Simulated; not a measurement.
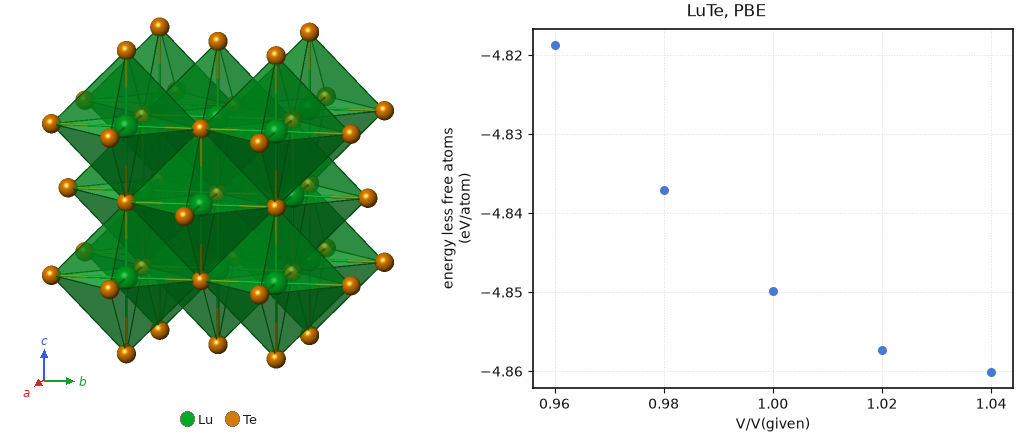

The figure shows the energy less free atoms against V/V(given) for LuTe, space group Fm-3m (No. 225). The conventional cell is drawn beside the plot.

Cell as given: a = 4.215 Å, b = 4.215 Å, c = 4.215 Å, α = 60.00°, β = 60.00°, γ = 60.00°; 2 atoms.

How it was computed, with an electronic-structure code: periodic Kohn-Sham DFT of a crystal at fixed atoms, scaled to the stated factor times the given cell, energy less spherical unpolarised free atoms. Level: PBE.

- method: all-electron LAPW
- relativity: scalar
- k mesh: 12×12×12
- occupations: Fermi–Dirac
- smearing width: 0.03 eV
- basis error target: 1 (meV/atom)
- nucleus: Gaussian

V(given) is 26.48 Å³/atom.

> Read off the course of the energy less free atoms.

It falls from −4.8187 eV/atom at V/V(given) 0.96 to −4.8601 eV/atom at 1.04.

Keep in mind: no spin-orbit coupling on heavy atoms; the volumes run don't bracket the minimum of the energy, so any equilibrium value is extrapolated.

The computed values:

```
V/V(given)  energy less free atoms (eV/atom)
      0.96                           -4.8187
      0.98                           -4.8371
      1.00                           -4.8498
      1.02                           -4.8573
      1.04                           -4.8601
```

Run times: 5 timed runs behind this (inputs of 2 atoms) took 15 to 24 s of wall time each (median 16 s), on one thread of Intel Xeon 6975P-C (Granite Rapids). Launch command: `dft run input.yaml --threads 1 --pin off --max-ram 2048MiB --backend cpu --events-out ev --progress --plain --runs-dir out`. The hosts were shared, so the times are rough. The program was a development build.
